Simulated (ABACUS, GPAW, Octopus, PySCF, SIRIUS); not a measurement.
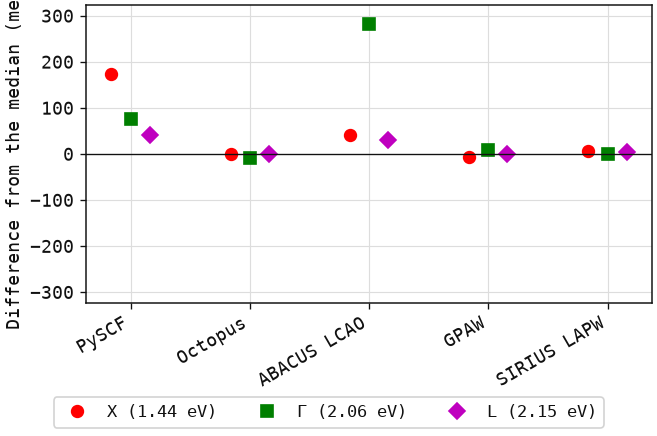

Lowest conduction level at each named k point, counted from the valence-band top at Γ, for zincblende AlAs, space group F-43m, 2 atoms in the primitive cell; cubic a = 5.661 Å. Five programs ran PBE (no spin polarisation, no spin-orbit coupling) on the same cell and 8×8×8 k mesh. The plot shows each result less the median of the plane-wave, real-space and all-electron runs, which the legend gives.

How well do the programs agree?

Answer. The plane-wave, real-space and all-electron programs (SIRIUS LAPW, Octopus and GPAW) agree within 18 meV at these points; their potentials differ as well, also in the shells treated as valence. ABACUS LCAO departs by up to +281 meV (at Γ) and PySCF departs by up to +174 meV (at X).

```csv
program,kind,valence electrons,X (eV),Γ (eV),L (eV)
PySCF,local basis,8,1.614,2.132,2.186
Octopus,real-space grid,18,1.440,2.046,2.145
ABACUS LCAO,local basis,18,1.480,2.337,2.176
GPAW,plane waves,8,1.432,2.064,2.146
SIRIUS LAPW,all-electron,–,1.446,2.056,2.149
```

Settings. DZVP-MOLOPT-SR/GTH-PBE (potentials made for PBE), 8×8×8 k mesh in the self-consistent step, Fermi-Dirac smearing of 0.05 eV (PySCF). pseudodojo_pbe (PseudoDojo 0.5, PBE), Fermi-Dirac smearing of 0.05 eV (Octopus). PseudoDojo NC SR 0.4.1 PBE standard, DZP LCAO (the cutoffs set its grid) basis, Fermi-Dirac smearing of 0.05 eV (ABACUS 3.10.1). GPAW PAW data sets (gpaw-data 1.2.1), 600 eV cutoff, Fermi-Dirac smearing of 0.05 eV (GPAW 26.7.0). all-electron FP-LAPW, Fermi-Dirac smearing of 0.05 eV (SIRIUS 7.12.0).

Spin-orbit coupling is left out, which matters for As. LDA, GGA and most meta-GGA functionals understate gaps. ABACUS LCAO and PySCF: the basis of atomic orbitals isn't converged, which shifts gaps and empty levels. ABACUS LCAO: the atomic orbitals were generated for these runs and aren't a published set.

Wall time with 2 atoms in the input: PySCF, 2.6 min on 2 threads. The hosts were shared with other jobs, which can slow a run.
